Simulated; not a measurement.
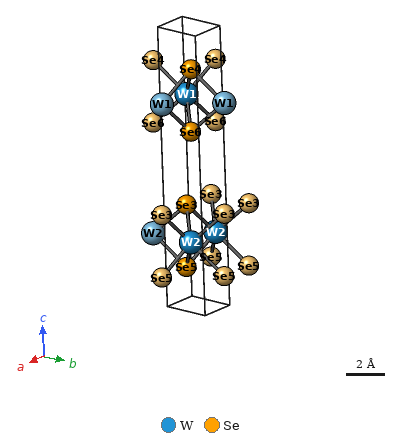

**Figure 1.** The structure as given in the input (ball-and-stick view of the cell of the calculation, set on other vectors, seen slightly off an axis; neighbours outside the cell are drawn fainter; atoms are numbered from 1 in the order of the input). An atom can appear more than once, as a periodic image. Near neighbours in the periodic cell (some may lie outside the picture): W has 6 Se at 2.55 Å; Se has 3 W at 2.55 Å.

**Two runs on WSe$_{2}$**

System: WSe$_{2}$ (P-1, 6 atoms in the cell).
Method of the first run: DFT PBE, scalar-relativistic, plane waves, PAW, no spin polarisation.

The structure derives from an entry of the Crystallography Open Database. Text and figures count atoms from 1; the logs count them from 0 in places.

**The input, the first run**
```yaml
crystal:
  lattice:
    - [-3.3206937274, 0.0, 0.0]
    - [-1.6603468637, -2.8758051261, 0.0]
    - [-1.328277491, 0.0, 15.2573262715]
  atoms:
    - { symbol: W, position: [0.2333333333, 0.3333333333, 0.25] }
    - { symbol: W, position: [0.3666666667, 0.6666666667, 0.75] }
    - { symbol: Se, position: [0.0773253639, 0.3333333333, 0.6400199235] }
    - { symbol: Se, position: [0.6106586973, 0.6666666667, 0.1400199235] }
    - { symbol: Se, position: [-0.0106586973, 0.3333333333, 0.8599800765] }
    - { symbol: Se, position: [0.5226746361, 0.6666666667, 0.3599800765] }
basis:
  ecutwfc: 420
kpoints:
  mp_grid: { grid: [9, 9, 2] }
hamiltonian:
  xc: pbe
scf:
  occupations: { method: gaussian, width: 0.05 }
output:
  forces: true
  stress: true
  eigenvalues: true
```

Launched with:
```bash
dft run input.yaml --threads 2 --pin off --max-ram 5120MiB --backend cpu --events-out ev --progress --plain --runs-dir out
```

Hardware: 2 threads of Intel Xeon @ 2.70GHz, 189 GiB of memory available, shared host.

**Output, shortened to warnings, some set-up lines, iterations and results (the first run)**
```
Basis set: ecut = 420 eV, 2893 PW (Γ), exchange–correlation on 48×48×216 points (8 copies of the dense FFT grid, shifted against one another)
Symmetry: 2 space group operations
k-points: 82 of 162
Initial density: superposition of atomic densities (neutral atoms: chi_scale 0, normalization atom), corrected by the library's trained network
[...]
SCF iter   1: F=—  HF=-42649.317379 eV  |F-HF|=—  |Δ(HF+E_count)|=         —  Δρ=4.43e-3  dr2=2.74e-2  ethr=1.77e-3  ⟨swp⟩=6.7  Hψ=17551  notcnv=0  defer=4
SCF iter   2: F=—  HF=-42649.323294 eV  |F-HF|=—  |Δ(HF+E_count)|=   5.92e-3  Δρ=2.51e-3  dr2=5.19e-3  ethr=2.98e-5  ⟨swp⟩=2.0  Hψ=6699  notcnv=0  defer=158
SCF iter   3: F=—  HF=-42649.326735 eV  |F-HF|=—  |Δ(HF+E_count)|=   3.44e-3  Δρ=9.68e-4  dr2=2.24e-3  ethr=5.64e-6  ⟨swp⟩=2.0  Hψ=5522  notcnv=0  defer=3
SCF iter   4: F=—  HF=-42649.327077 eV  |F-HF|=—  |Δ(HF+E_count)|=   3.43e-4  Δρ=1.91e-4  dr2=1.18e-4  ethr=2.43e-6  ⟨swp⟩=2.0  Hψ=5496  notcnv=0  defer=3
SCF iter   5: F=—  HF=-42649.327092 eV  |F-HF|=—  |Δ(HF+E_count)|=   1.46e-5  Δρ=8.48e-5  dr2=3.08e-5  ethr=1.28e-7  ⟨swp⟩=2.0  Hψ=7901  notcnv=0  defer=3
SCF iter   6: F=—  HF=-42649.327063 eV  |F-HF|=—  |Δ(HF+E_count)|=   2.94e-5  Δρ=4.11e-5  dr2=5.14e-6  ethr=3.34e-8  ⟨swp⟩=2.0  Hψ=7924  notcnv=0  defer=3
SCF iter   7: F=—  HF=-42649.327069 eV  |F-HF|=—  |Δ(HF+E_count)|=   6.12e-6  Δρ=2.06e-5  dr2=4.22e-6  ethr=5.58e-9  ⟨swp⟩=2.0  Hψ=7497  notcnv=0  defer=3
SCF iter   8: F=—  HF=-42649.327069 eV  |F-HF|=—  |Δ(HF+E_count)|=   3.94e-7  Δρ=6.85e-6  dr2=1.10e-7  ethr=4.59e-9  ⟨swp⟩=2.0  Hψ=5101  notcnv=0  defer=3
SCF iter   9: F=-42649.327070 eV  HF=-42649.327069 eV  |F-HF|=5.56e-8  |Δ(HF+E_count)|=   2.89e-7  Δρ=2.54e-6  dr2=9.14e-9  ethr=1.09e-10  ⟨swp⟩=7.1  Hψ=18135  notcnv=0
SCF 1 converged in 9 iterations: F = -42649.327070 eV  dr2 = 9.14e-9
SCF converged after 9 iterations
Free energy (F): -42649.327070 eV
Harris-Foulkes:  -42649.327069 eV  (|F-HF|=5.56e-8)
Internal energy: -42649.327070 eV  (E = F + TS)
E sigma→0 (E₀):  -42649.327070 eV
Fermi energy:    10.500917 eV
--- Per-component energies (eV) ---
  E_band       = -1949.846085
  E_kinetic    = 1375.239723
  E_local      = -15255.244512  (includes V_loc(G=0)·N_el)
  E_nonlocal   = -2379.733124
  E_hartree    = 7278.592263
  E_xc         = -951.274607
  E_vxc        = -871.115153  (∫ρ·V_xc dr)
  E_paw        = -24771.195829  (= ΣΔE_a)
  E_vpaw       = 623.826536  (= ΣTr[D̂ρ^β])
  E_aug_tail   = -0.002486  (compensation charges beyond the density's cutoff)
  E_ewald      = -7945.708497
  E_smearing   = -0.000000  (= −TS)
  E_closure    = -0.000000  (closes the sum)
  Σ components = -42649.327070   (vs F -42649.327070, Δ=0.00e0)
--- Forces (eV/Å), atoms counted from 1 ---
  atom   1  W      0.00089675    -0.00127994     0.00140709
  atom   2  W     -0.00089675     0.00127994    -0.00140709
  atom   3  Se     0.00011589     0.00000673    -0.00508126
  atom   4  Se     0.00083134    -0.00100553     0.00261721
  atom   5  Se    -0.00083134     0.00100553    -0.00261721
  atom   6  Se    -0.00011589    -0.00000673     0.00508126
  max |Σ_I F_I| component: 9.66e-20 eV/Å
--- Stress (GPa, compression-positive) ---
        0.014474      -0.000505       0.009964
       -0.000505       0.023744      -0.015517
        0.009964      -0.015517       0.085158
  P = ⅓ Tr σ = 0.0411 GPa (0.411 kbar)
```

For the second run the input was changed thus:
```diff
-    - [-1.328277491, 0.0, 15.2573262715]
+    - [-0.6641387455, 0.0, 15.2573262715]
-    - { symbol: W, position: [0.2333333333, 0.3333333333, 0.25] }
-    - { symbol: W, position: [0.3666666667, 0.6666666667, 0.75] }
-    - { symbol: Se, position: [0.0773253639, 0.3333333333, 0.6400199235] }
-    - { symbol: Se, position: [0.6106586973, 0.6666666667, 0.1400199235] }
-    - { symbol: Se, position: [-0.0106586973, 0.3333333333, 0.8599800765] }
-    - { symbol: Se, position: [0.5226746361, 0.6666666667, 0.3599800765] }
+    - { symbol: W, position: [0.2833333333, 0.3333333333, 0.25] }
+    - { symbol: W, position: [0.5166666667, 0.6666666667, 0.75] }
+    - { symbol: Se, position: [0.2053293486, 0.3333333333, 0.6400199235] }
+    - { symbol: Se, position: [0.638662682, 0.6666666667, 0.1400199235] }
+    - { symbol: Se, position: [0.161337318, 0.3333333333, 0.8599800765] }
+    - { symbol: Se, position: [0.5946706514, 0.6666666667, 0.3599800765] }
```

Predict how the results change.

With the same functional and potentials, the second run lies 0.27 meV per atom lower. The number of SCF iterations is the same. The plane waves at Γ go from 2893 to 2889.

**Output, shortened to warnings, some set-up lines, iterations and results (the second run)**
```
Basis set: ecut = 420 eV, 2889 PW (Γ), exchange–correlation on 48×48×216 points (8 copies of the dense FFT grid, shifted against one another)
Symmetry: 2 space group operations
k-points: 82 of 162
Initial density: superposition of atomic densities (neutral atoms: chi_scale 0, normalization atom), corrected by the library's trained network
[...]
SCF iter   1: F=—  HF=-42649.319255 eV  |F-HF|=—  |Δ(HF+E_count)|=         —  Δρ=4.45e-3  dr2=2.83e-2  ethr=1.77e-3  ⟨swp⟩=6.8  Hψ=17522  notcnv=0  defer=3
SCF iter   2: F=—  HF=-42649.325072 eV  |F-HF|=—  |Δ(HF+E_count)|=   5.82e-3  Δρ=2.52e-3  dr2=5.27e-3  ethr=3.07e-5  ⟨swp⟩=2.0  Hψ=6684  notcnv=0  defer=170
SCF iter   3: F=—  HF=-42649.328399 eV  |F-HF|=—  |Δ(HF+E_count)|=   3.33e-3  Δρ=9.74e-4  dr2=2.26e-3  ethr=5.73e-6  ⟨swp⟩=2.0  Hψ=5535  notcnv=0  defer=15
SCF iter   4: F=—  HF=-42649.328718 eV  |F-HF|=—  |Δ(HF+E_count)|=   3.18e-4  Δρ=1.93e-4  dr2=1.21e-4  ethr=2.45e-6  ⟨swp⟩=2.0  Hψ=5496  notcnv=0  defer=15
SCF iter   5: F=—  HF=-42649.328733 eV  |F-HF|=—  |Δ(HF+E_count)|=   1.54e-5  Δρ=8.47e-5  dr2=2.91e-5  ethr=1.31e-7  ⟨swp⟩=2.0  Hψ=7952  notcnv=0  defer=15
SCF iter   6: F=—  HF=-42649.328707 eV  |F-HF|=—  |Δ(HF+E_count)|=   2.60e-5  Δρ=4.12e-5  dr2=4.31e-6  ethr=3.16e-8  ⟨swp⟩=2.0  Hψ=7911  notcnv=0  defer=15
SCF iter   7: F=—  HF=-42649.328713 eV  |F-HF|=—  |Δ(HF+E_count)|=   6.30e-6  Δρ=1.35e-5  dr2=1.47e-6  ethr=4.68e-9  ⟨swp⟩=2.1  Hψ=5817  notcnv=0  defer=15
SCF iter   8: F=—  HF=-42649.328713 eV  |F-HF|=—  |Δ(HF+E_count)|=   2.62e-7  Δρ=6.53e-6  dr2=2.22e-7  ethr=1.59e-9  ⟨swp⟩=2.0  Hψ=5312  notcnv=0  defer=15
SCF iter   9: F=-42649.328714 eV  HF=-42649.328714 eV  |F-HF|=5.06e-8  |Δ(HF+E_count)|=   1.43e-7  Δρ=2.53e-6  dr2=1.04e-8  ethr=1.09e-10  ⟨swp⟩=6.7  Hψ=16870  notcnv=0
SCF 1 converged in 9 iterations: F = -42649.328714 eV  dr2 = 1.04e-8
SCF converged after 9 iterations
Free energy (F): -42649.328714 eV
Harris-Foulkes:  -42649.328714 eV  (|F-HF|=5.06e-8)
Internal energy: -42649.328714 eV  (E = F + TS)
E sigma→0 (E₀):  -42649.328714 eV
Fermi energy:    10.502172 eV
--- Per-component energies (eV) ---
  E_band       = -1949.943043
  E_kinetic    = 1375.224126
  E_local      = -15254.742783  (includes V_loc(G=0)·N_el)
  E_nonlocal   = -2379.731885
  E_hartree    = 7278.297858
  E_xc         = -951.266600
  E_vxc        = -871.104859  (∫ρ·V_xc dr)
  E_paw        = -24771.198708  (= ΣΔE_a)
  E_vpaw       = 623.819689  (= ΣTr[D̂ρ^β])
  E_aug_tail   = -0.002488  (compensation charges beyond the density's cutoff)
  E_ewald      = -7945.908234
  E_smearing   = -0.000000  (= −TS)
  E_closure    = 0.000000  (closes the sum)
  Σ components = -42649.328714   (vs F -42649.328714, Δ=0.00e0)
--- Forces (eV/Å), atoms counted from 1 ---
  atom   1  W      0.00145725    -0.00049345     0.00053107
  atom   2  W     -0.00145725     0.00049345    -0.00053107
  atom   3  Se     0.00019354     0.00000295    -0.00488884
  atom   4  Se     0.00139883    -0.00039977    -0.00195627
  atom   5  Se    -0.00139883     0.00039977     0.00195627
  atom   6  Se    -0.00019354    -0.00000295     0.00488884
  max |Σ_I F_I| component: 5.42e-20 eV/Å
--- Stress (GPa, compression-positive) ---
        0.014682      -0.000989       0.016409
       -0.000989       0.017970      -0.006043
        0.016409      -0.006043       0.054018
  P = ⅓ Tr σ = 0.0289 GPa (0.289 kbar)
```

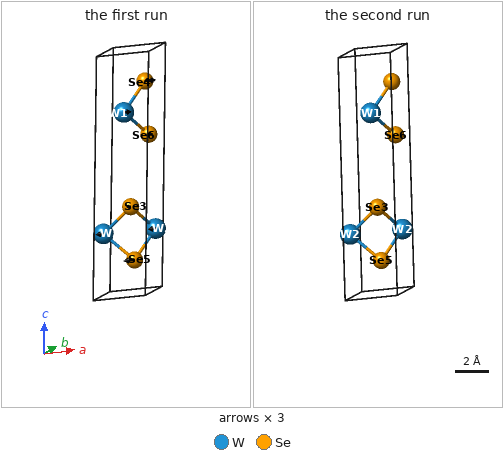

**Figure 2.** The two input geometries at one scale (ball-and-stick view of the cell of the calculation, set on other vectors, seen slightly off an axis). The black arrows on the first give the shifts of the atoms relative to the cell, with their mean removed, magnified 3 times. The largest moves relative to the cell, 0.24 Å, are those of Se4 and Se5. Largest moves by element: Se 0.24 Å, W 0.17 Å. (The mean shift of all atoms is removed.) The drawn cell changes at constant volume: a = b stay at 3.321 Å, c 15.315 → 15.272 Å (−0.3 %), α 87.5° → 88.8°, β 85.0° → 87.5°.

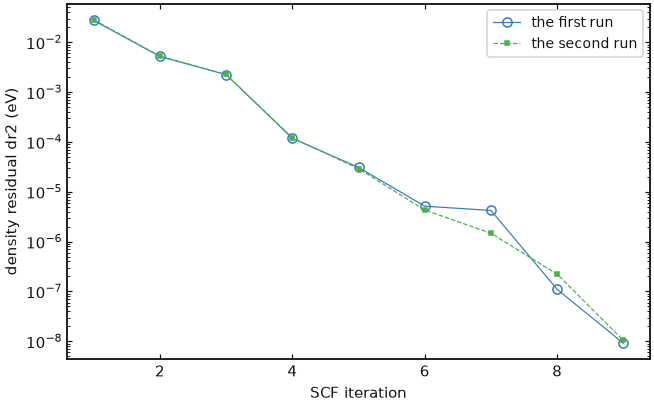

**Figure 3.** Convergence of the two runs: density residual dr2 against the SCF iteration. The first run takes 9 iterations in all, and the second run takes 9.

**The two runs side by side**

```csv
quantity,the first run,the second run
outcome,converged,converged
free energy per atom (eV),−7108.2212,−7108.2215
gap on the mesh (eV),1.53,1.53
pressure (GPa),0.04,0.03
largest force (eV/Å),0.005,0.005
SCF iterations,9,9
irreducible k-points,82,82
plane waves at Γ,2893,2889
wall time (shared host),16 s,17 s
```

For both runs: Spin–orbit coupling is left out, which matters for W.
